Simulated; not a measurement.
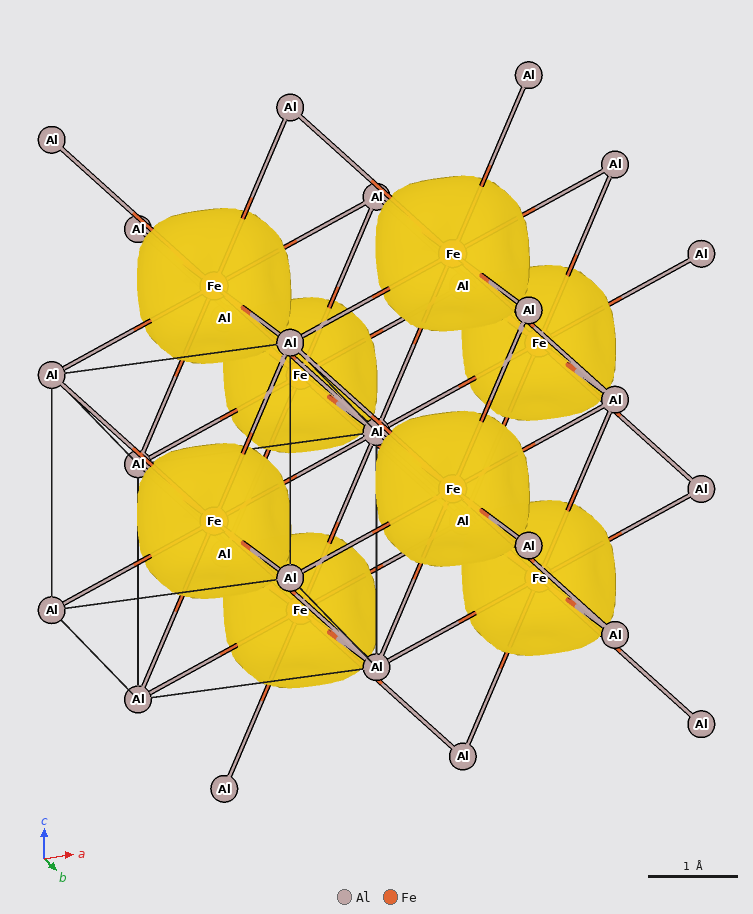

The picture shows: AlFe. Isosurface of the spin density (up minus down) at +0.04 e/Å³ (yellow), seen at an oblique angle. Sticks mark near contacts.

Space group Pm-3m; a structure taken from a database or generated by program, which may or may not match a known phase; spin-polarised.

Method: DFT PBE, scalar-relativistic, plane waves, PAW.

In a PAW calculation such maps are meaningful between the atoms, not at the nuclei.

```
CELL_PARAMETERS angstrom
2.87458 0.00000 0.00000
0.00000 2.87458 0.00000
0.00000 0.00000 2.87458
ATOMIC_POSITIONS crystal
Al 0.00000 0.00000 0.00000
Fe 0.50000 0.50000 0.50000
```

**Describe the spin distribution.**

The largest spin moments sit on Fe: +0.7 μB in one cell of 2 atoms: parallel main moments, as they must be, since the calculation's own cell holds one magnetic site. The cell of the calculation (2 atoms) carries 0.7 μB of net spin moment.

The PBE cell relaxation behind this (2 atoms in its input) took 43 s on one thread of Arm Neoverse V1, with a peak memory of 0.46 GiB. The host was shared with other jobs. The program was a development build.
